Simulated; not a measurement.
A periodic structure is given below.

```cif
data_structure
_symmetry_space_group_name_H-M 'P 1'
_symmetry_Int_Tables_number 1
_cell_length_a 3.6102
_cell_length_b 3.6102
_cell_length_c 5.3877
_cell_angle_alpha 90.000
_cell_angle_beta 90.000
_cell_angle_gamma 120.000
_cell_volume 60.81
loop_
_atom_site_label
_atom_site_type_symbol
_atom_site_fract_x
_atom_site_fract_y
_atom_site_fract_z
_atom_site_occupancy
Mn1 Mn 0.00000 0.00000 0.00000 1
Mn2 Mn 0.00000 0.00000 0.50000 1
As1 As 0.33333 0.66667 0.25000 1
As2 As 0.66667 0.33333 0.75000 1
```

### Give a crystallographic description of this input.

The stoichiometry is MnAs. Space group: P6_3/mmc (No. 194). Lattice: primitive hexagonal. Prototype: nickel arsenide (NiAs) type. In the cell are 2 Mn, 2 As, which makes 2 formula units. The coordination shell of Mn holds six As in an octahedral arrangement at 2.48 Å. Each As atom has six Mn in a distorted trigonal prismatic arrangement at 2.48 Å around it. Some metal-metal contacts may not be counted. The bonds build a three-dimensional framework.

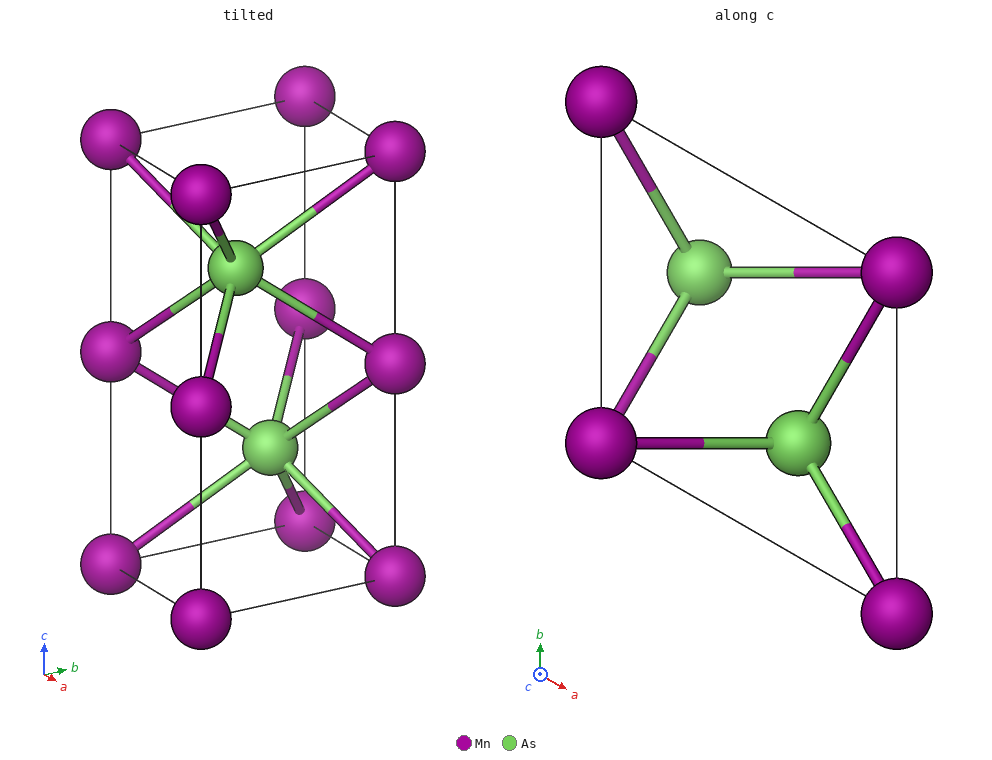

Drawn in the ball-and-stick manner and seen slightly off an axis and along the c axis. The wireframe shows the conventional unit cell. Colours: manganese pink, arsenic green.

It goes back to a structure based on an entry of the Crystallography Open Database. The cell was then strained or its atoms displaced on purpose. It was relaxed at fixed volume with DFT PBEsol, scalar-relativistic, plane waves, PAW.

Time and hardware: a run of the PBEsol fixed-volume relaxation behind this (4 atoms in its input) took 2.5 min on one thread of Intel Xeon at 2.5 GHz (Skylake/Cascade Lake), with a peak memory of 0.66 GiB. Command: `dft run input.yaml --threads 1 --pin off --max-ram 2560MiB --backend cpu --events-out ev --progress --plain --runs-dir out`. The host was shared, and the program was a development build.
